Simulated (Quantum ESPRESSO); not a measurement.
**Electronic-structure run, with input and output: TiO₂ (part 2 of 3)**

Continued. System: TiO₂ (P4₂/mnm, 6 atoms in the cell). Method: Kohn-Sham DFT of a periodic cell, r2SCAN, SG15 PBE 1.2 (Quantum ESPRESSO 7.5); cutoff 1197.3 eV, 4×4×7 k-mesh, fermi-dirac of 0.05 eV. The structure derives from a Materials Project entry. The run did not end well. The run did not end well; see the last part.

Geometry of the input (Å; fractional positions):
```
4.5998  0.0000  0.0000
0.0000  4.5998  0.0000
0.0000  0.0000  2.9592
Ti 0.0000  0.0000  0.5000
Ti 0.5000  0.5000  0.0000
O  0.3043  0.3043  0.5000
O  0.1957  0.8043  0.0000
O  0.8043  0.1957  0.0000
O  0.6957  0.6957  0.5000
```

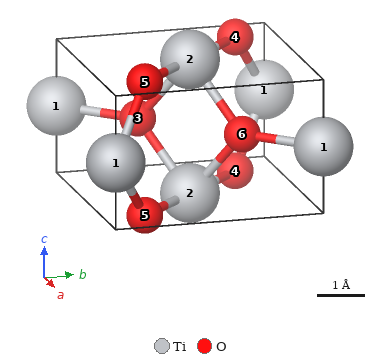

Fig. 1: The input geometry (ball-and-stick view of the cell of the calculation, seen slightly off an axis; atoms are numbered from 1 in the order of the input). An atom can appear more than once, as a periodic image.

The program's output, continued
```
        k(   47) = (  -0.4601704   0.0000000   0.6131095), wk =   0.0357143
        k(   48) = (  -0.4601704   0.2300852   0.0000000), wk =   0.0357143
        k(   49) = (  -0.4601704   0.2300852   0.2043698), wk =   0.0357143
        k(   50) = (  -0.4601704   0.2300852   0.4087396), wk =   0.0357143
        k(   51) = (  -0.4601704   0.2300852   0.6131095), wk =   0.0357143
        k(   52) = (  -0.4601704   0.2300852  -0.6131095), wk =   0.0357143
        k(   53) = (  -0.4601704   0.2300852  -0.4087396), wk =   0.0357143
        k(   54) = (  -0.4601704   0.2300852  -0.2043698), wk =   0.0357143
        k(   55) = (  -0.4601704  -0.4601704   0.0000000), wk =   0.0178571
        k(   56) = (  -0.4601704  -0.4601704   0.2043698), wk =   0.0357143
        k(   57) = (  -0.4601704  -0.4601704   0.4087396), wk =   0.0357143
        k(   58) = (  -0.4601704  -0.4601704   0.6131095), wk =   0.0357143

     Dense  grid:    47189 G-vectors     FFT dimensions: (  54,  54,  36)

     WARNING: libxc functional with ID  497 depends
      on external parameters: check the user_guide of
      QE if you need to modify them or to check their
      default values.

     WARNING: libxc functional with ID  498 depends
      on external parameters: check the user_guide of
      QE if you need to modify them or to check their
      default values.

     Initial potential from superposition of free atoms

     starting charge      47.7767, renormalised to      48.0000
     Starting wfcs are random

     Self-consistent Calculation

     iteration #  1     ecut=    88.00 Ry     beta= 0.50
     Davidson diagonalization with overlap
     ethr =  1.00E-02,  avg # of iterations = 13.1

     total energy              =    -358.59890415 Ry
     estimated scf accuracy    <      90.39598539 Ry

     iteration #  2     ecut=    88.00 Ry     beta= 0.50
     Davidson diagonalization with overlap
     ethr =  1.00E-02,  avg # of iterations =  2.8

     total energy              =    -358.57003192 Ry
     estimated scf accuracy    <      12.96623507 Ry

     iteration #  3     ecut=    88.00 Ry     beta= 0.50
     Davidson diagonalization with overlap
     ethr =  1.00E-02,  avg # of iterations =  2.0

     total energy              =    -359.33085553 Ry
     estimated scf accuracy    <      15.86227685 Ry

     iteration #  4     ecut=    88.00 Ry     beta= 0.50
     Davidson diagonalization with overlap
     ethr =  1.00E-02,  avg # of iterations =  1.2

     total energy              =    -359.47337204 Ry
     estimated scf accuracy    <       0.47512362 Ry

     iteration #  5     ecut=    88.00 Ry     beta= 0.50
     Davidson diagonalization with overlap
     ethr =  9.90E-04,  avg # of iterations =  1.7

     total energy              =    -359.47555441 Ry
     estimated scf accuracy    <       0.05112090 Ry

     iteration #  6     ecut=    88.00 Ry     beta= 0.50
     Davidson diagonalization with overlap
     ethr =  1.07E-04,  avg # of iterations =  6.0

     total energy              =    -359.48065173 Ry
     estimated scf accuracy    <       0.19843504 Ry

     iteration #  7     ecut=    88.00 Ry     beta= 0.50
     Davidson diagonalization with overlap
     ethr =  1.07E-04,  avg # of iterations =  1.4

     total energy              =    -359.48603481 Ry
     estimated scf accuracy    <       0.00494664 Ry

     iteration #  8     ecut=    88.00 Ry     beta= 0.50
     Davidson diagonalization with overlap
     ethr =  1.03E-05,  avg # of iterations =  4.6

     total energy              =    -359.48658733 Ry
     estimated scf accuracy    <       0.00740432 Ry

     iteration #  9     ecut=    88.00 Ry     beta= 0.50
     Davidson diagonalization with overlap
     ethr =  1.03E-05,  avg # of iterations =  1.0

     total energy              =    -359.48642729 Ry
     estimated scf accuracy    <       0.00507821 Ry

     iteration # 10     ecut=    88.00 Ry     beta= 0.50
     Davidson diagonalization with overlap
     ethr =  1.03E-05,  avg # of iterations =  1.0

     total energy              =    -359.48645770 Ry
     estimated scf accuracy    <       0.00068473 Ry

     iteration # 11     ecut=    88.00 Ry     beta= 0.50
     Davidson diagonalization with overlap
     ethr =  1.43E-06,  avg # of iterations =  1.6

     total energy              =    -359.48646777 Ry
     estimated scf accuracy    <       0.00006571 Ry

     iteration # 12     ecut=    88.00 Ry     beta= 0.50
     Davidson diagonalization with overlap
     ethr =  1.37E-07,  avg # of iterations =  4.5

     total energy              =    -359.48647725 Ry
     estimated scf accuracy    <       0.00004259 Ry

     iteration # 13     ecut=    88.00 Ry     beta= 0.50
     Davidson diagonalization with overlap
     ethr =  8.87E-08,  avg # of iterations =  1.0

     total energy              =    -359.48647749 Ry
     estimated scf accuracy    <       0.00000641 Ry

     iteration # 14     ecut=    88.00 Ry     beta= 0.50
     Davidson diagonalization with overlap
     ethr =  1.34E-08,  avg # of iterations =  1.0

     total energy              =    -359.48647756 Ry
     estimated scf accuracy    <       0.00000065 Ry

     iteration # 15     ecut=    88.00 Ry     beta= 0.50
     Davidson diagonalization with overlap
     ethr =  1.36E-09,  avg # of iterations =  3.7

     total energy              =    -359.48647761 Ry
     estimated scf accuracy    <       0.00000025 Ry

     iteration # 16     ecut=    88.00 Ry     beta= 0.50
     Davidson diagonalization with overlap
     ethr =  5.27E-10,  avg # of iterations =  1.1

     total energy              =    -359.48647761 Ry
     estimated scf accuracy    <       0.00000007 Ry

     iteration # 17     ecut=    88.00 Ry     beta= 0.50
     Davidson diagonalization with overlap
     ethr =  1.55E-10,  avg # of iterations =  1.2

     End of self-consistent calculation

          k = 0.0000 0.0000 0.0000 (  5885 PWs)   bands (ev):

   -50.6685 -50.6519 -25.7485 -25.7485 -25.5755 -25.5755 -25.5259 -25.4920
   -10.5107  -9.3709  -8.6352  -8.6352   2.9999   3.4390   3.9332   5.0052
     5.0052   6.2643   6.2643   6.8321   8.1605   8.4367   8.4367   8.9428
    11.2870  11.5617  11.8370  11.9579  11.9579  13.8527  14.0599  16.1524
    16.1524

          k = 0.0000 0.0000 0.2044 (  5897 PWs)   bands (ev):

   -50.6604 -50.6454 -25.7252 -25.7252 -25.6110 -25.5817 -25.5720 -25.5720
   -10.3031  -9.2552  -8.7332  -8.7332   3.2919   3.6560   4.1727   4.7983
     4.7983   6.2535   6.6587   6.6587   7.3861   8.0550   8.0550   8.8178
    11.7240  11.7374  11.7499  12.1862  12.1862  13.8882  14.1531  15.8552
    15.8552

          k = 0.0000 0.0000 0.4087 (  5845 PWs)   bands (ev):

   -50.6418 -50.6313 -25.7973 -25.7787 -25.6694 -25.6694 -25.5669 -25.5669
    -9.7929  -9.0314  -8.9522  -8.9521   3.9870   4.1331   4.7337   4.7337
     4.8654   5.2436   6.0831   7.1311   7.1311   7.2107   7.2107   8.2493
    11.6960  12.0623  12.4312  12.6768  12.6768  13.4089  14.6834  15.5325
    15.5326

          k = 0.0000 0.0000 0.6131 (  5864 PWs)   bands (ev):

   -50.6252 -50.6215 -25.9404 -25.9342 -25.6137 -25.6137 -25.5733 -25.5733
    -9.2546  -9.1265  -9.1265  -8.9708   4.3126   4.3408   4.9964   5.0413
     5.0413   5.3129   5.9241   6.2517   6.2517   7.1637   7.4179   7.4179
    12.0845  12.4557  12.7407  12.7678  13.0434  13.0434  14.9457  15.1990
    15.5149

          k = 0.0000 0.2301 0.0000 (  5868 PWs)   bands (ev):

   -50.6660 -50.6543 -25.7284 -25.7269 -25.5993 -25.5977 -25.5209 -25.4970
   -10.2976  -9.3970  -8.8157  -8.7148   3.3767   3.6778   4.3516   5.0274
     5.0407   5.9316   6.1406   6.8932   7.4526   7.8096   8.0787   8.6966
    11.5723  11.8842  12.1828  12.2376  12.2480  13.7382  14.3472  15.9522
    15.9883

          k = 0.0000 0.2301 0.2044 (  5906 PWs)   bands (ev):

   -50.6582 -50.6476 -25.7097 -25.7054 -25.6131 -25.6125 -25.5827 -25.5668
   -10.1085  -9.2617  -8.9102  -8.8004   3.6290   3.9113   4.3822   4.7631
     5.0854   6.0802   6.2410   6.6228   6.8341   7.7295   7.9253   8.5955
    11.8452  12.0328  12.1039  12.2588  12.5152  13.6047  14.5459  15.4768
    15.7015

          k = 0.0000 0.2301 0.4087 (  5886 PWs)   bands (ev):

   -50.6402 -50.6328 -25.8041 -25.7897 -25.6528 -25.6481 -25.5794 -25.5760
    -9.6774  -9.1261  -8.9770  -8.9643   4.1177   4.4026   4.4565   4.6430
     5.2793   5.4554   5.6064   6.7629   6.7902   7.3785   7.4929   8.2844
    11.5719  12.3452  12.4068  12.5472  12.9076  13.3220  14.7444  14.8551
    15.6539

          k = 0.0000 0.2301 0.6131 (  5871 PWs)   bands (ev):

   -50.6247 -50.6220 -25.9462 -25.9417 -25.6056 -25.6029 -25.5775 -25.5750
    -9.4024  -9.3126  -8.9284  -8.8164   4.0883   4.2048   4.5397   4.7892
     5.2921   5.6718   6.0279   6.4928   6.6998   7.1705   7.3122   7.6127
    11.6623  12.1109  12.5595  12.7573  13.2145  13.2585  14.5789  14.6778
    16.0557

          k = 0.0000 0.2301-0.6131 (  5871 PWs)   bands (ev):

   -50.6247 -50.6220 -25.9462 -25.9417 -25.6056 -25.6029 -25.5775 -25.5750
    -9.4024  -9.3126  -8.9284  -8.8164   4.0883   4.2048   4.5397   4.7892
     5.2921   5.6718   6.0279   6.4928   6.6998   7.1705   7.3122   7.6127
    11.6623  12.1109  12.5595  12.7573  13.2145  13.2585  14.5789  14.6778
    16.0557

          k = 0.0000 0.2301-0.4087 (  5886 PWs)   bands (ev):

   -50.6402 -50.6328 -25.8041 -25.7897 -25.6528 -25.6481 -25.5794 -25.5760
    -9.6774  -9.1261  -8.9770  -8.9643   4.1177   4.4026   4.4565   4.6430
     5.2793   5.4554   5.6064   6.7629   6.7902   7.3785   7.4929   8.2844
    11.5719  12.3452  12.4068  12.5472  12.9076  13.3220  14.7444  14.8551
    15.6539

          k = 0.0000 0.2301-0.2044 (  5906 PWs)   bands (ev):

   -50.6582 -50.6476 -25.7097 -25.7054 -25.6131 -25.6125 -25.5827 -25.5668
   -10.1085  -9.2617  -8.9102  -8.8004   3.6290   3.9113   4.3822   4.7631
     5.0854   6.0802   6.2410   6.6228   6.8341   7.7295   7.9253   8.5955
    11.8452  12.0328  12.1039  12.2588  12.5152  13.6047  14.5459  15.4768
    15.7015

          k = 0.0000-0.4602 0.0000 (  5922 PWs)   bands (ev):

   -50.6601 -50.6601 -25.6937 -25.6936 -25.6345 -25.6345 -25.5089 -25.5089
    -9.7785  -9.7785  -8.8697  -8.8697   3.8869   3.8869   5.0627   5.0627
     5.6278   5.6278   5.7632   5.7632   7.2193   7.2193   8.1645   8.1645
    11.9417  11.9417  12.4785  12.4785  13.0111  13.0111  15.6187  15.6188
    15.7708

          k = 0.0000-0.4602 0.2044 (  5896 PWs)   bands (ev):

   -50.6529 -50.6529 -25.6747 -25.6747 -25.6455 -25.6455 -25.5766 -25.5766
    -9.6277  -9.6277  -8.9402  -8.9402   4.1378   4.1378   4.7311   4.7311
     5.5989   5.5989   6.1123   6.1123   6.7280   6.7280   8.2267   8.2267
    12.1176  12.1176  12.4913  12.4913  13.0072  13.0072  15.1057  15.1057
    15.9327

          k = 0.0000-0.4602 0.4087 (  5882 PWs)   bands (ev):

   -50.6365 -50.6365 -25.8047 -25.8047 -25.6234 -25.6234 -25.5978 -25.5978
    -9.3988  -9.3988  -8.9817  -8.9817   4.4617   4.4617   4.5636   4.5636
     5.1679   5.1679   6.1266   6.1266   6.9805   6.9805   7.9869   7.9869
    11.8694  11.8694  12.6740  12.6740  13.1554  13.1554  14.5166  14.5166
    16.2816

          k = 0.0000-0.4602 0.6131 (  5858 PWs)   bands (ev):

   -50.6233 -50.6233 -25.9504 -25.9504 -25.5910 -25.5910 -25.5832 -25.5831
    -9.4462  -9.4462  -8.7743  -8.7743   3.8698   3.8698   4.7358   4.7358
     5.5197   5.5197   6.2887   6.2887   6.9808   6.9808   7.8301   7.8301
    11.4170  11.4170  12.7044  12.7044  13.3254  13.3254  14.4089  14.4089
    16.6389

          k = 0.2301 0.0000 0.0000 (  5868 PWs)   bands (ev):

   -50.6660 -50.6543 -25.7284 -25.7269 -25.5993 -25.5977 -25.5209 -25.4970
   -10.2976  -9.3970  -8.8157  -8.7148   3.3767   3.6778   4.3516   5.0274
     5.0407   5.9316   6.1406   6.8932   7.4526   7.8096   8.0787   8.6966
    11.5723  11.8842  12.1828  12.2376  12.2480  13.7382  14.3472  15.9522
    15.9883

          k = 0.2301 0.0000 0.2044 (  5906 PWs)   bands (ev):

   -50.6582 -50.6476 -25.7097 -25.7054 -25.6131 -25.6125 -25.5827 -25.5668
   -10.1085  -9.2617  -8.9102  -8.8004   3.6290   3.9113   4.3822   4.7631
     5.0854   6.0802   6.2410   6.6228   6.8341   7.7295   7.9253   8.5955
    11.8452  12.0328  12.1039  12.2588  12.5152  13.6047  14.5459  15.4768
    15.7015

          k = 0.2301 0.0000 0.4087 (  5886 PWs)   bands (ev):

   -50.6402 -50.6328 -25.8041 -25.7897 -25.6528 -25.6481 -25.5794 -25.5760
    -9.6774  -9.1261  -8.9770  -8.9643   4.1177   4.4026   4.4565   4.6430
     5.2793   5.4554   5.6064   6.7629   6.7902   7.3785   7.4929   8.2844
    11.5719  12.3452  12.4068  12.5472  12.9076  13.3220  14.7444  14.8551
    15.6539

          k = 0.2301 0.0000 0.6131 (  5871 PWs)   bands (ev):

   -50.6247 -50.6220 -25.9462 -25.9417 -25.6056 -25.6029 -25.5775 -25.5750
    -9.4024  -9.3126  -8.9284  -8.8164   4.0883   4.2048   4.5397   4.7892
     5.2921   5.6718   6.0279   6.4928   6.6998   7.1705   7.3122   7.6127
    11.6623  12.1109  12.5595  12.7573  13.2145  13.2585  14.5789  14.6778
    16.0557

          k = 0.2301 0.0000-0.6131 (  5871 PWs)   bands (ev):

   -50.6247 -50.6220 -25.9462 -25.9417 -25.6056 -25.6029 -25.5775 -25.5750
    -9.4024  -9.3126  -8.9284  -8.8164   4.0883   4.2048   4.5397   4.7892
     5.2921   5.6718   6.0279   6.4928   6.6998   7.1705   7.3122   7.6127
    11.6623  12.1109  12.5595  12.7573  13.2145  13.2585  14.5789  14.6778
    16.0557

          k = 0.2301 0.0000-0.4087 (  5886 PWs)   bands (ev):

   -50.6402 -50.6328 -25.8041 -25.7897 -25.6528 -25.6481 -25.5794 -25.5760
    -9.6774  -9.1261  -8.9770  -8.9643   4.1177   4.4026   4.4565   4.6430
     5.2793   5.4554   5.6064   6.7629   6.7902   7.3785   7.4929   8.2844
    11.5719  12.3452  12.4068  12.5472  12.9076  13.3220  14.7444  14.8551
    15.6539

          k = 0.2301 0.0000-0.2044 (  5906 PWs)   bands (ev):

   -50.6582 -50.6476 -25.7097 -25.7054 -25.6131 -25.6125 -25.5827 -25.5668
   -10.1085  -9.2617  -8.9102  -8.8004   3.6290   3.9113   4.3822   4.7631
     5.0854   6.0802   6.2410   6.6228   6.8341   7.7295   7.9253   8.5955
    11.8452  12.0328  12.1039  12.2588  12.5152  13.6047  14.5459  15.4768
    15.7015

          k = 0.2301 0.2301 0.0000 (  5912 PWs)   bands (ev):

   -50.6643 -50.6560 -25.7544 -25.6940 -25.6341 -25.5719 -25.5174 -25.5004
   -10.1618  -9.4895  -8.8981  -8.6965   3.2182   3.9570   4.6678   4.9695
     5.0631   5.7526   6.4202   7.0120   7.1375   7.7183   7.7855   8.5036
    11.3538  11.9690  11.9801  12.4830  12.5753  13.5978  14.6053  15.7690
    16.1467

          k = 0.2301 0.2301 0.2044 (  5888 PWs)   bands (ev):

   -50.6566 -50.6491 -25.7307 -25.6743 -25.6470 -25.5964 -25.5752 -25.5686
    -9.9809  -9.3457  -8.9786  -8.7908   3.4561   4.2172   4.3936   4.7409
     5.2928   5.9699   6.3002   6.7243   6.8055   7.6970   7.7510   8.2759
    11.6827  11.9188  12.1882  12.5817  12.6238  13.4431  14.7560  15.2995
    15.8572

          k = 0.2301 0.2301 0.4087 (  5887 PWs)   bands (ev):

   -50.6391 -50.6339 -25.8043 -25.7883 -25.6736 -25.6230 -25.5979 -25.5647
    -9.5827  -9.1740  -9.0023  -8.9882   3.9967   4.2551   4.4576   4.7192
     5.0669   5.7864   5.9113   6.4639   7.0410   7.2061   7.6362   8.2490
    11.6156  12.2019  12.4619  12.7052  12.7814  13.2434  14.4667  15.3479
    15.5221

          k = 0.2301 0.2301 0.6131 (  5889 PWs)   bands (ev):

   -50.6243 -50.6224 -25.9494 -25.9380 -25.6157 -25.5899 -25.5841 -25.5731
    -9.4552  -9.1714  -9.0633  -8.7615   3.8814   4.4071   4.4727   4.6372
     4.8116   6.0289   6.1698   6.2730   6.8428   7.4093   7.4663   7.8903
    11.5030  12.3005  12.5752  12.6333  12.7948  13.4189  14.3251  15.3985
    15.5039

          k = 0.2301 0.2301-0.6131 (  5889 PWs)   bands (ev):

   -50.6243 -50.6224 -25.9494 -25.9380 -25.6157 -25.5899 -25.5841 -25.5731
    -9.4552  -9.1714  -9.0633  -8.7615   3.8814   4.4071   4.4727   4.6372
     4.8116   6.0289   6.1698   6.2730   6.8428   7.4093   7.4663   7.8903
    11.5030  12.3005  12.5752  12.6333  12.7948  13.4189  14.3251  15.3985
    15.5039

          k = 0.2301 0.2301-0.4087 (  5887 PWs)   bands (ev):
```

Run time: a run of the r2SCAN band structure behind this (6 atoms in its input) lasted 7.3 min of wall time on 2 MPI ranks of Intel Xeon Platinum 8259CL (Skylake/Cascade Lake). The host was shared with other jobs, which can slow a run.
